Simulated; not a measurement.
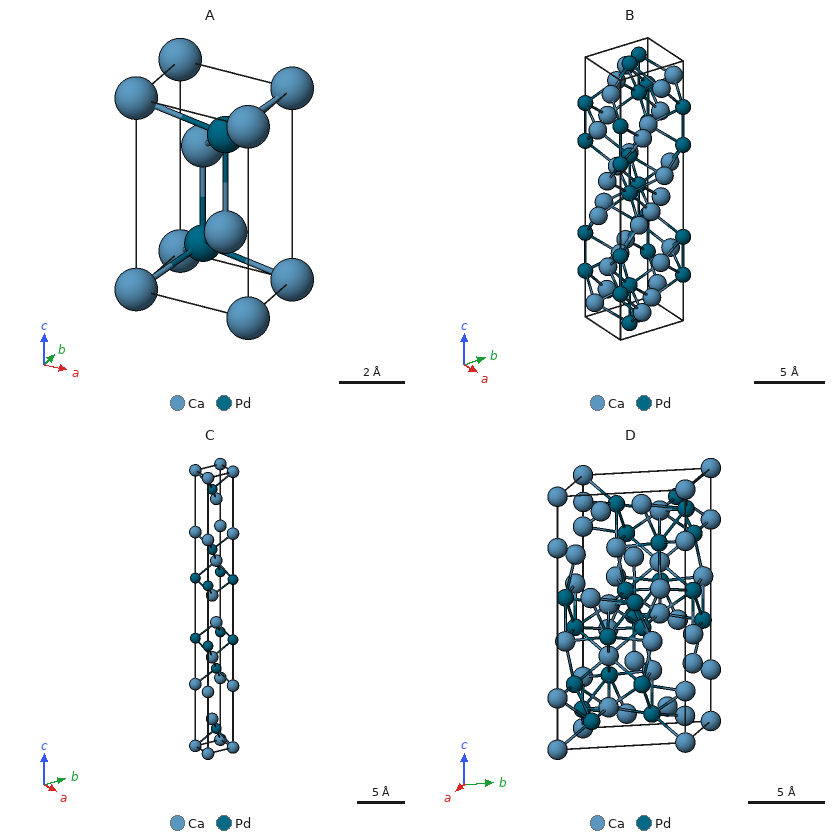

Four structures of Ca3Pd2, each relaxed to rest (conventional cells in solid outline, small ones repeated, each panel with its own scale). Method: DFT PBE, scalar-relativistic, plane waves, PAW, without spin polarisation.

What are the structures shown?

Answer. A: 5 atoms a cell on a primitive hexagonal lattice, P-3m1; B: 30 atoms a cell on a rhombohedral (trigonal R) lattice, R-3c; C: 15 atoms a cell on a rhombohedral (trigonal R) lattice, R-3m; D: 45 atoms a cell on a rhombohedral (trigonal R) lattice, R-3.

Rank them by energy, lowest first.

Answer. D, then A (+56 meV/atom), B (+103 meV/atom) and C (+195 meV/atom), energies at zero smearing.

Collect the results in a table.

Answer.
| panel | structure | E − E(lowest) (meV/atom) | volume (Å³/atom) | gap (eV) |
| --- | --- | --- | --- | --- |
| D | R-3 | 0 | 26.4 | metal |
| A | P-3m1 | 56 | 26.6 | metal |
| B | R-3c | 103 | 28.9 | metal |
| C | R-3m | 195 | 30.0 | metal |

Some of these may be structure types tried for this composition rather than known phases, and the most stable form need not be among them. Gaps are taken on the k-mesh, the band path or extra points of each run.

Run times: 4 timed runs behind this (PBE cell relaxation; inputs of 5 to 15 atoms) took 95 s to 4.9 min of wall time each, on 1 to 4 threads of various AMD EPYC, Arm Neoverse and Intel Xeon processors. The hosts were shared, so the times are rough. The program was a development build.
